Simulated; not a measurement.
# Single-point calculation of AlGaAs2 (part 2 of 2)

Continued. System: AlGaAs2 (slab, 16 atoms in the cell). Method: DFT PBE, scalar-relativistic, plane waves, PAW, no spin polarisation; cutoff 420 eV, 7×4×1 k-mesh, Gaussian smearing of 0.05 eV. The structure derives from a Materials Project entry. It belongs to a series of runs on one base structure; here: (0 1 2) slab cut from the bulk.

Geometry of the input (Å; fractional positions):
```
4.0572  0.0000  0.0000
0.0000  7.0259  0.0000
0.0000  0.0000  25.7708
As 0.0000  0.9987  0.2910
As 0.5000  0.5009  0.2912
Ga 0.0000  0.3328  0.3232
Al 0.5000  0.8340  0.3233
As 0.5000  0.8320  0.4196
As 0.0000  0.3342  0.4198
Ga 0.5000  0.1661  0.4518
Al 0.0000  0.6672  0.4519
As 0.0000  0.6653  0.5481
As 0.5000  0.1675  0.5483
Ga 0.0000  0.9994  0.5803
Al 0.5000  0.5005  0.5804
As 0.5000  0.4985  0.6767
As 0.0000  0.0007  0.6769
Ga 0.5000  0.8326  0.7089
Al 0.0000  0.3338  0.7090
```

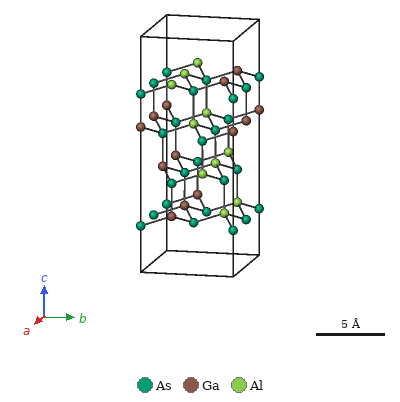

Fig. 1: The input geometry (ball-and-stick view of the 2 × 1 repeat of the cell, with the vacuum cut short, seen slightly off an axis). An atom can appear more than once, as a periodic image.

## The program's output, continued
```
SCF iter   1: F=—  HF=-56133.517321 eV  |F-HF|=—  |Δ(HF+E_count)|=         —  Δρ=5.69e-3  dr2=9.79e0  ethr=1.77e-3  p=0.309 e·Å  D=7.62e-2 V/Å  ΔV_dip=-1.96 eV  dr2_dipole=7.93e0  V_vac-E_F(+/−)=3.56/5.53 eV  ⟨swp⟩=6.5  Hψ=5152  notcnv=0  defer=49
efield: sawtooth ramp at fractional position 0.9800 (placed from the atoms, in the widest stretch of the axis that holds none; the zero of the levels goes with the place), width 0.0400; the density the first Hamiltonian is built on has a dipole p = 0.309 e·Å; the dipole correction subtracts the counter field D = 7.62e-2 V/Å, which shifts the + side's vacuum level by -1.96 eV against the − side's; the planar-averaged density in the ramp window peaks in size at 1.6e-5 e/Å³
preconditioner: auto → LDOS  [metal: Δε(μ)=0.021 eV  Ē_g=11.848 eV  σ=0.050 eV  W_gap=0.23  n_scr=142 (ndim 8)  ℏωp=14.0 eV  f_vac=0.459  D(μ)=3.70/eV (n_scr^D=12)  β→1.0]
SCF iter   2: F=—  HF=-56134.564062 eV  |F-HF|=—  |Δ(HF+E_count)|=    1.05e0  Δρ=1.86e-2  dr2=8.14e1  ethr=1.77e-3  p=0.513 e·Å  D=1.26e-1 V/Å  ΔV_dip=-3.26 eV  dr2_dipole=7.21e1  V_vac-E_F(+/−)=2.95/6.20 eV  ⟨swp⟩=2.7  Hψ=1628  notcnv=0  defer=148  recentre
SCF iter   3: F=—  HF=-56133.377989 eV  |F-HF|=—  |Δ(HF+E_count)|=    1.19e0  Δρ=4.20e-3  dr2=5.44e0  ethr=1.77e-3  p=0.322 e·Å  D=7.93e-2 V/Å  ΔV_dip=-2.04 eV  dr2_dipole=4.62e0  V_vac-E_F(+/−)=3.61/5.66 eV  ⟨swp⟩=2.6  Hψ=1974  notcnv=0  defer=80
SCF iter   4: F=—  HF=-56133.321484 eV  |F-HF|=—  |Δ(HF+E_count)|=   5.65e-2  Δρ=2.98e-3  dr2=2.46e0  ethr=1.77e-3  p=0.357 e·Å  D=8.79e-2 V/Å  ΔV_dip=-2.27 eV  dr2_dipole=2.14e0  V_vac-E_F(+/−)=3.57/5.84 eV  ⟨swp⟩=1.1  Hψ=1344  notcnv=0  defer=65
SCF iter   5: F=—  HF=-56133.307064 eV  |F-HF|=—  |Δ(HF+E_count)|=   1.44e-2  Δρ=8.54e-4  dr2=1.37e-1  ethr=1.34e-3  p=0.350 e·Å  D=8.62e-2 V/Å  ΔV_dip=-2.22 eV  dr2_dipole=1.12e-1  V_vac-E_F(+/−)=3.59/5.81 eV  ⟨swp⟩=1.0  Hψ=1399  notcnv=0  defer=113
SCF iter   6: F=—  HF=-56133.306390 eV  |F-HF|=—  |Δ(HF+E_count)|=   6.74e-4  Δρ=5.65e-4  dr2=6.21e-2  ethr=7.43e-5  p=0.351 e·Å  D=8.64e-2 V/Å  ΔV_dip=-2.23 eV  dr2_dipole=5.14e-2  V_vac-E_F(+/−)=3.59/5.82 eV  ⟨swp⟩=1.0  Hψ=1194  notcnv=0  defer=125
SCF iter   7: F=—  HF=-56133.305846 eV  |F-HF|=—  |Δ(HF+E_count)|=   5.43e-4  Δρ=2.60e-4  dr2=7.40e-3  ethr=3.38e-5  p=0.350 e·Å  D=8.62e-2 V/Å  ΔV_dip=-2.22 eV  dr2_dipole=5.22e-3  V_vac-E_F(+/−)=3.59/5.81 eV  ⟨swp⟩=1.0  Hψ=1194  notcnv=0  defer=125
SCF iter   8: F=—  HF=-56133.305757 eV  |F-HF|=—  |Δ(HF+E_count)|=   8.93e-5  Δρ=1.46e-4  dr2=8.47e-4  ethr=4.02e-6  p=0.348 e·Å  D=8.58e-2 V/Å  ΔV_dip=-2.21 eV  dr2_dipole=1.57e-4  V_vac-E_F(+/−)=3.60/5.81 eV  ⟨swp⟩=1.2  Hψ=1201  notcnv=0  defer=125
SCF iter   9: F=—  HF=-56133.305691 eV  |F-HF|=—  |Δ(HF+E_count)|=   6.53e-5  Δρ=1.37e-4  dr2=1.86e-3  ethr=4.60e-7  p=0.348 e·Å  D=8.58e-2 V/Å  ΔV_dip=-2.21 eV  dr2_dipole=1.56e-3  V_vac-E_F(+/−)=3.60/5.81 eV  ⟨swp⟩=2.0  Hψ=1676  notcnv=0  defer=125  recentre
SCF iter  10: F=—  HF=-56133.305683 eV  |F-HF|=—  |Δ(HF+E_count)|=   8.64e-6  Δρ=8.10e-5  dr2=2.24e-4  ethr=4.60e-7  p=0.349 e·Å  D=8.59e-2 V/Å  ΔV_dip=-2.21 eV  dr2_dipole=3.53e-5  V_vac-E_F(+/−)=3.59/5.81 eV  ⟨swp⟩=2.0  Hψ=1254  notcnv=0  defer=125
SCF iter  11: F=—  HF=-56133.305647 eV  |F-HF|=—  |Δ(HF+E_count)|=   3.61e-5  Δρ=2.96e-5  dr2=4.20e-5  ethr=1.22e-7  p=0.349 e·Å  D=8.60e-2 V/Å  ΔV_dip=-2.22 eV  dr2_dipole=4.26e-6  V_vac-E_F(+/−)=3.59/5.81 eV  ⟨swp⟩=2.0  Hψ=1810  notcnv=0  defer=125
SCF iter  12: F=—  HF=-56133.305789 eV  |F-HF|=—  |Δ(HF+E_count)|=   1.42e-4  Δρ=1.25e-5  dr2=5.12e-6  ethr=2.28e-8  p=0.349 e·Å  D=8.60e-2 V/Å  ΔV_dip=-2.22 eV  dr2_dipole=3.19e-7  V_vac-E_F(+/−)=3.59/5.81 eV  ⟨swp⟩=2.0  Hψ=1815  notcnv=0  defer=126
SCF iter  13: F=—  HF=-56133.305789 eV  |F-HF|=—  |Δ(HF+E_count)|=   1.96e-7  Δρ=6.28e-6  dr2=1.19e-6  ethr=2.78e-9  p=0.349 e·Å  D=8.61e-2 V/Å  ΔV_dip=-2.22 eV  dr2_dipole=1.47e-7  V_vac-E_F(+/−)=3.59/5.81 eV  ⟨swp⟩=2.0  Hψ=1760  notcnv=0  defer=126
SCF iter  14: F=—  HF=-56133.305789 eV  |F-HF|=—  |Δ(HF+E_count)|=   1.36e-7  Δρ=3.15e-6  dr2=6.16e-7  ethr=6.47e-10  p=0.349 e·Å  D=8.61e-2 V/Å  ΔV_dip=-2.22 eV  dr2_dipole=4.02e-7  V_vac-E_F(+/−)=3.59/5.81 eV  ⟨swp⟩=2.0  Hψ=1820  notcnv=0  defer=126
SCF iter  15: F=—  HF=-56133.305789 eV  |F-HF|=—  |Δ(HF+E_count)|=   3.84e-8  Δρ=1.67e-6  dr2=1.06e-7  ethr=3.35e-10  p=0.349 e·Å  D=8.61e-2 V/Å  ΔV_dip=-2.22 eV  dr2_dipole=3.51e-8  V_vac-E_F(+/−)=3.59/5.81 eV  ⟨swp⟩=1.2  Hψ=1201  notcnv=0  defer=126
SCF iter  16: F=-56133.305789 eV  HF=-56133.305789 eV  |F-HF|=4.94e-8  |Δ(HF+E_count)|=   4.53e-9  Δρ=1.18e-6  dr2=4.69e-8  ethr=5.43e-11  p=0.349 e·Å  D=8.61e-2 V/Å  ΔV_dip=-2.22 eV  dr2_dipole=2.62e-8  V_vac-E_F(+/−)=3.59/5.81 eV  ⟨swp⟩=19.7  Hψ=9715  notcnv=0
SCF 1 converged in 16 iterations: F = -56133.305789 eV  dr2 = 4.69e-8
  greatest PAW one-centre occupation: 0.999 electrons in one spin orbital (limit 2), on the As atom at site 1 (counted from 0), in its partial waves of l = 2
WARN: The output density's exchange-correlation potential varies sharply where the density is thin. Do not read a vacuum level from v_tot or v_xc, or from such a field of the output density. On a cell that repeats whose density bears no net charge and no dipole along the vacuum's axis use v_es (v_loc + v_h of the components); under efield.dipole_correction with no amplitude use v_es + v_field, which holds any external_charges[].barrier, or the levels of the report's work_function block, which leave it out; under a non-zero efield.amplitude the vacuum is tilted and has no level; on a cell that repeats and bears such a dipole with no correction it is tilted too, and efield.dipole_correction with no amplitude gives each side of its ramp a level where efield: is served; in a cell that repeats whose density bears a net charge (total_charge, or a fill off its count) it is curved and has none; of a slab under crystal.periodic whose density bears no net charge use v_es, which has a level on each side, short of where the two are joined; of another it falls or rises all the way out and has none; of a slab beside external_charges read slab_vacuum_level instead, which it has where they leave it neutral. The grid or the basis barely resolves most such structure, and the values can differ between equally converged runs; as a rule a tighter scf.convergence.dr2_threshold does not remove it. Where the density itself ripples (under the LDA too) a higher basis.ecutwfc lessens it. The files hold the spikes' plane waves up to the density's cutoff. Files: v_tot_of_output_density and the like, and their columns of v_z.tsv (output.write_potential); v_xc_of_output_density and the like, and their columns of v_comp_z.tsv (output.write_potential_components). Measured: with its Gaussian average of σ = 0.25 Å subtracted twice, the exchange-correlation potential is over 0.1 eV at 1 of the grid points where the equally averaged density (valence and model cores) is under 1e-3 e/Å³, and 0.113 eV at the most among them, at an averaged density of 1.4e-8 e/Å³. The input density's (outcome.potential() and, of a run that writes arrays, v_tot and v_xc) is over 0.1 eV, so measured, at 2 points of its own thin density, 0.111 eV at the most. See output.write_potential in the manual, Limitations
SCF converged after 16 iterations
Free energy (F): -56133.305789 eV
Harris-Foulkes:  -56133.305789 eV  (|F-HF|=4.94e-8)
Internal energy: -56133.284102 eV  (E = F + TS)
E sigma→0 (E₀):  -56133.294945 eV
Entropy (-TS):   -0.021687 eV (-1.355 meV/atom)
Fermi energy:    1.359351 eV
Dipole field:    D = 0.085947 V/Å  (p = 0.348916 e·Å, saw-weighted, corrected)
Work function:   Φ+ = 3.5939 eV   Φ− = 5.8088 eV
Levels:          The Fermi level and band energies are counted from a zero that moves with the ramp; work functions are not
--- Per-component energies (eV) ---
  E_band       = -3469.209974
  E_kinetic    = 1369.494985
  E_local      = -139601.000014  (includes V_loc(G=0)·N_el)
  E_nonlocal   = -3626.059218
  E_hartree    = 69579.206216
  E_xc         = -1062.281576
  E_vxc        = -972.340827  (∫ρ·V_xc dr)
  E_paw        = -24504.136883  (= ΣΔE_a)
  E_vpaw       = 200.230683  (= ΣTr[D̂ρ^β])
  E_aug_tail   = -0.000417  (compensation charges beyond the density's cutoff)
  E_efield     = 0.014994  (sawtooth field / dipole correction)
  E_vefield    = 2.019190  (∫n·V_field dr)
  E_ewald      = 41711.477811
  E_smearing   = -0.021687  (= −TS)
  E_closure    = 0.000000  (closes the sum)
  Σ components = -56133.305789   (vs F -56133.305789, Δ=0.00e0)
--- Forces (eV/Å), atoms counted from 1 ---
  atom   1  As     0.00000000     0.08661089     0.02131567
  atom   2  As     0.00000000     0.02813537     0.03980819
  atom   3  Ga    -0.00000000    -0.14604919    -0.48594720
  atom   4  Al    -0.00000000     0.01684802    -0.31534531
  atom   5  As     0.00000000     0.01974376     0.48958312
  atom   6  As     0.00000000     0.01911720     0.50735852
  atom   7  Ga    -0.00000000    -0.06164492    -0.38616017
  atom   8  Al    -0.00000000     0.03303256    -0.38612501
  atom   9  As     0.00000000    -0.01263812     0.40177932
  atom  10  As     0.00000000     0.02259136     0.33027828
  atom  11  Ga    -0.00000000     0.04352090    -0.46966295
  atom  12  Al    -0.00000000    -0.05211687    -0.47363990
  atom  13  As     0.00000000    -0.13612603     0.67389686
  atom  14  As     0.00000000     0.12823267     0.59063456
  atom  15  Ga     0.00000000     0.12539637    -0.03874285
  atom  16  Al    -0.00000000    -0.11464609    -0.49895982
  max |Σ_I F_I| component: 7.13e-5 eV/Å
--- Stress (GPa, compression-positive) ---
       -0.375656       0.000000       0.000000
        0.000000      -0.282088      -0.012473
        0.000000      -0.012470       0.880158
  P = ⅓ Tr σ = 0.0741 GPa (0.741 kbar)
--- Band table (eV; the first three rows and the last of 12) ---
  k-point 0: bands = ["-34.4715", "-34.4575", "-34.4487", "-34.4265", "-34.4230", "-34.4208", "-34.4177", "-34.4064", "-34.3947", "-34.3918", "-34.0563", "-34.0547", "-34.0317", "-34.0284", "-34.0278", "-33.9634", "-33.9551", "-33.9501", "-33.9341", "-33.9334", "-33.6679", "-33.6637", "-33.6409", "-33.6326", "-33.6320", "-33.4470", "-33.4369", "-33.4358", "-33.4180", "-33.4173", "-33.0214", "-33.0205", "-32.9967", "-32.9833", "-32.9797", "-32.8482", "-32.8375", "-32.8350", "-32.8212", "-32.8178", "-13.9514", "-13.9252", "-13.9025", "-13.8596", "-13.8431", "-13.8343", "-13.8023", "-13.7674", "-13.7323", "-13.7182", "-13.3750", "-13.3412", "-13.3095", "-13.2722", "-13.2610", "-12.8265", "-12.7809", "-12.7574", "-12.7158", "-12.7028", "-11.2291", "-10.6200", "-10.0361", "-9.9407", "-9.5003", "-9.1038", "-8.9814", "-8.0182", "-5.2845", "-5.1063", "-4.6417", "-4.4206", "-3.9078", "-3.1575", "-1.9881", "-1.5202", "-1.5076", "-1.4904", "-0.9251", "-0.7280", "-0.3648", "-0.2256", "-0.2157", "0.2612", "0.2773", "0.4538", "0.4656", "0.7689", "0.7841", "0.9485", "1.3759", "1.5997", "1.6115", "1.7296", "2.1306", "2.4973", "2.7291", "2.9814", "3.2240", "3.3470", "3.3938", "3.9779", "4.2078", "4.8585", "4.8635", "4.8860", "5.0081", "5.2758", "5.2932", "5.7351", "5.7507"]
  k-point 1: bands = ["-34.4715", "-34.4575", "-34.4487", "-34.4265", "-34.4230", "-34.4208", "-34.4177", "-34.4064", "-34.3947", "-34.3918", "-34.0563", "-34.0547", "-34.0317", "-34.0284", "-34.0278", "-33.9634", "-33.9551", "-33.9501", "-33.9341", "-33.9334", "-33.6679", "-33.6637", "-33.6409", "-33.6326", "-33.6320", "-33.4470", "-33.4369", "-33.4358", "-33.4180", "-33.4173", "-33.0214", "-33.0205", "-32.9967", "-32.9833", "-32.9797", "-32.8482", "-32.8375", "-32.8350", "-32.8212", "-32.8178", "-13.9521", "-13.9247", "-13.9025", "-13.8595", "-13.8431", "-13.8341", "-13.8026", "-13.7674", "-13.7322", "-13.7182", "-13.3748", "-13.3415", "-13.3095", "-13.2722", "-13.2610", "-12.8263", "-12.7811", "-12.7574", "-12.7158", "-12.7028", "-11.0980", "-10.5028", "-10.2174", "-9.9195", "-9.6893", "-9.1948", "-8.9466", "-8.2065", "-5.0882", "-4.7275", "-4.3977", "-4.0977", "-3.4591", "-3.0834", "-2.2884", "-1.8109", "-1.3728", "-1.3346", "-1.1275", "-0.8250", "-0.7993", "-0.6137", "-0.4715", "-0.3504", "-0.2403", "0.0614", "0.5006", "0.5422", "0.6304", "0.9868", "1.1488", "1.3925", "1.4007", "1.7413", "2.5759", "3.0405", "3.2286", "3.3596", "3.5749", "3.7756", "4.0432", "4.1425", "4.4874", "4.6596", "5.0357", "5.1795", "5.1831", "5.2939", "5.5222", "5.7348", "5.8819"]
  k-point 2: bands = ["-34.4715", "-34.4575", "-34.4487", "-34.4265", "-34.4230", "-34.4207", "-34.4177", "-34.4064", "-34.3947", "-34.3918", "-34.0563", "-34.0547", "-34.0317", "-34.0284", "-34.0278", "-33.9634", "-33.9551", "-33.9501", "-33.9341", "-33.9334", "-33.6679", "-33.6637", "-33.6409", "-33.6326", "-33.6320", "-33.4470", "-33.4369", "-33.4358", "-33.4180", "-33.4173", "-33.0213", "-33.0205", "-32.9967", "-32.9833", "-32.9797", "-32.8482", "-32.8375", "-32.8350", "-32.8212", "-32.8178", "-13.9528", "-13.9242", "-13.9026", "-13.8594", "-13.8431", "-13.8340", "-13.8029", "-13.7674", "-13.7322", "-13.7182", "-13.3747", "-13.3417", "-13.3095", "-13.2721", "-13.2610", "-12.8261", "-12.7813", "-12.7574", "-12.7157", "-12.7029", "-10.7884", "-10.6664", "-10.1755", "-10.1091", "-9.6091", "-9.5228", "-8.7019", "-8.5264", "-4.8614", "-4.4031", "-3.7554", "-3.7186", "-3.0620", "-2.8933", "-2.3398", "-2.1338", "-2.0508", "-1.8686", "-1.2381", "-1.0848", "-1.0752", "-0.8970", "-0.4891", "-0.3653", "-0.3398", "-0.2682", "0.0755", "0.2005", "0.9084", "1.0137", "1.0415", "1.1786", "1.5402", "1.6314", "2.9066", "3.1500", "3.4410", "3.4715", "3.7613", "4.0667", "4.1412", "4.4578", "4.7148", "4.8239", "5.3771", "5.4177", "5.6306", "5.7562", "5.8202", "5.8365", "6.2542"]
  k-point 11: bands = ["-34.4712", "-34.4578", "-34.4487", "-34.4264", "-34.4222", "-34.4210", "-34.4176", "-34.4067", "-34.3949", "-34.3908", "-34.0556", "-34.0550", "-34.0316", "-34.0280", "-34.0280", "-33.9631", "-33.9550", "-33.9504", "-33.9344", "-33.9325", "-33.6672", "-33.6640", "-33.6408", "-33.6322", "-33.6321", "-33.4467", "-33.4368", "-33.4361", "-33.4176", "-33.4172", "-33.0217", "-33.0194", "-32.9970", "-32.9833", "-32.9796", "-32.8479", "-32.8378", "-32.8350", "-32.8215", "-32.8170", "-13.9629", "-13.9243", "-13.9049", "-13.8587", "-13.8412", "-13.8197", "-13.8088", "-13.7791", "-13.7300", "-13.7185", "-13.3628", "-13.3506", "-13.3173", "-13.2719", "-13.2610", "-12.8071", "-12.7990", "-12.7600", "-12.7148", "-12.7038", "-10.0646", "-9.9643", "-9.5554", "-9.5209", "-9.0512", "-9.0246", "-8.0710", "-8.0387", "-5.5060", "-5.2762", "-4.8184", "-4.8093", "-4.5741", "-4.1436", "-4.0436", "-3.3273", "-2.1453", "-2.0350", "-1.5583", "-1.5184", "-1.4372", "-1.3582", "-0.9556", "-0.9478", "-0.7176", "-0.6954", "-0.3923", "-0.3553", "0.4011", "0.4518", "0.9413", "1.0443", "1.3282", "1.4131", "2.4810", "2.6610", "2.9032", "3.1806", "3.4130", "3.5180", "3.7048", "3.9023", "4.1325", "4.4080", "5.0311", "5.1116", "5.7154", "5.7580", "5.9347", "5.9645", "6.2527"]
```

## Results in brief

```tsv
quantity	value
outcome	converged
electrons treated	184
free energy	−56133.3058 eV
work function, top face	3.59 eV
work function, bottom face	5.81 eV
Fermi energy	1.359 eV
gap on the k-point mesh	none (metallic)
work function (upper face)	3.59 eV
largest force (length of the vector)	0.688 eV/Å
hardware	2 threads of Intel Xeon @ 2.50GHz (Skylake/Cascade Lake), 189 GiB of memory available, shared host
wall time	2.6 min (CPU time 5.1 min)
peak memory	1.6 GiB
```

The program warns: the exchange-correlation potential is rough where the density is thin.
